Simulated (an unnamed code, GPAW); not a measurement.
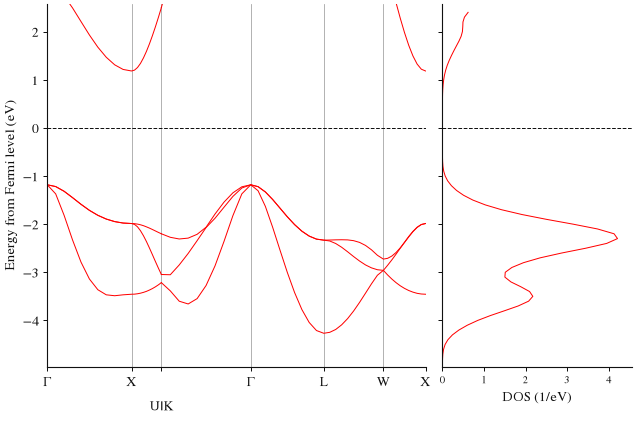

Band structure and density of states. Energies are counted from the Fermi level. The DOS curve is built from the levels of the k mesh with Gaussians 0.55 eV wide, which also blur the band edges; ripples of that width can come from the mesh.

Which of these calculations gave it?
A. rocksalt LuN, space group Fm-3m, 2 atoms in the primitive cell (cubic a = 4.766 Å); LDA
B. rocksalt CaS, space group Fm-3m (No. 225), 2 atoms in the primitive cell, relaxed with r2SCAN (cubic a = 5.696 Å); PBE
C. BaTiO3, space group Amm2, 5 atoms in the primitive cell (a = 3.99 Å, b = 4.02 Å, c = 4.02 Å, α = 89.83°, β = 90.00°, γ = 90.00°); r2SCAN

Answer. B. The bands leave a gap. The gap along this path is 2.36 eV and indirect, from the valence-band top at Γ to the conduction-band bottom at X; the smallest direct gap is 3.17 eV, at X. Three bands meet at the valence-band top at Γ: it is triply degenerate (spin aside). A face-centred cubic lattice: the path Γ–X–U|K–Γ–L–W–X runs through the special points of its Brillouin zone.

unnamed code; PBE, unnamed-code PAW set, no spin polarisation, no spin-orbit coupling, 8×8×8 k mesh, 420 eV cutoff, Fermi-Dirac smearing of 0.02 eV.

LDA, GGA and most meta-GGA functionals understate gaps.

Wall times: PBE band structure in the unnamed code (2 atoms), 0.91 s on 2 threads of AMD EPYC 7R13 (Zen 3); LDA band structure in the unnamed code (2 atoms), 1.4 s on 2 threads of Intel Xeon 6975P-C (Granite Rapids). Each time covers all that its run computed. The hosts were shared with other jobs. The unnamed code was a development build.
